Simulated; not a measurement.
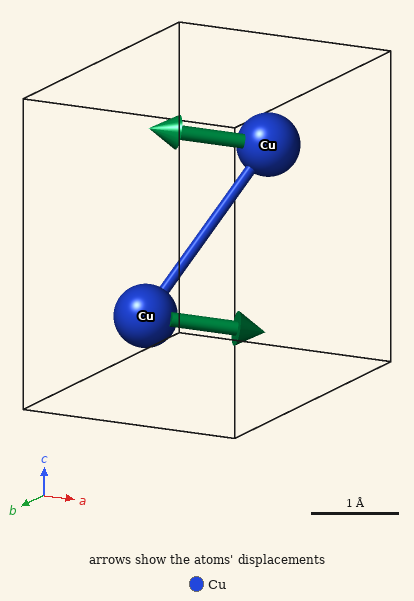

The lowest optical mode of a crystal of Cu, space group P6₃/mmc (No. 194), at the zone centre. The green arrows are the displacements of the atoms (eigenvector over the root of the mass), of arbitrary overall length and sign. The picture is a ball-and-stick view of the cell of the calculation, seen from a free direction.

All numbers below come from DFT r2SCAN, scalar-relativistic, plane waves, PAW.

Input
```yaml
crystal:
  lattice:
    - [2.5305027254, 0.0, 0.0]
    - [-1.2652513627, 2.1914796445, 0.0]
    - [0.0, 0.0, 4.1298555601]
  atoms:
    - { symbol: Cu, position: [0.3333333333, 0.6666666667, 0.25] }
    - { symbol: Cu, position: [0.6666666667, 0.3333333333, 0.75] }
basis:
  ecutwfc: 500
kpoints:
  mp_grid: { grid: [30, 30, 14] }
hamiltonian:
  xc: r2scan
scf:
  occupations: { method: gaussian, width: 0.15 }
output:
  eigenvalues: true
phonons:
  method: fd
  supercell: [1, 1, 1]
  amplitude: 0.02
  eigenvectors: true
  dielectric: false
```

Command:
```bash
dft run input.yaml --threads 2 --pin off --max-ram 5120MiB --backend cpu --events-out ev --progress --plain --runs-dir out
```

Question: Is the structure stable against all modes at this point?

Answer: Yes: this softest mode has a real frequency, and so have all others here. That speaks for this wave vector alone: the rest of the zone isn't judged here. This is the E₂g mode (doubly degenerate; one member of the set is drawn) at 111 cm⁻¹, the lowest optical level, Raman-active by symmetry. All motion is along a; atoms of one kind move against one another, with no net shift of their sublattice.

Cost: the r2SCAN phonon run behind this needed 7.1 min of wall time on 2 threads of Intel Xeon at 2.5 GHz (Skylake/Cascade Lake), with a peak memory of 2.6 GiB. The host was shared, and the program was a development build.
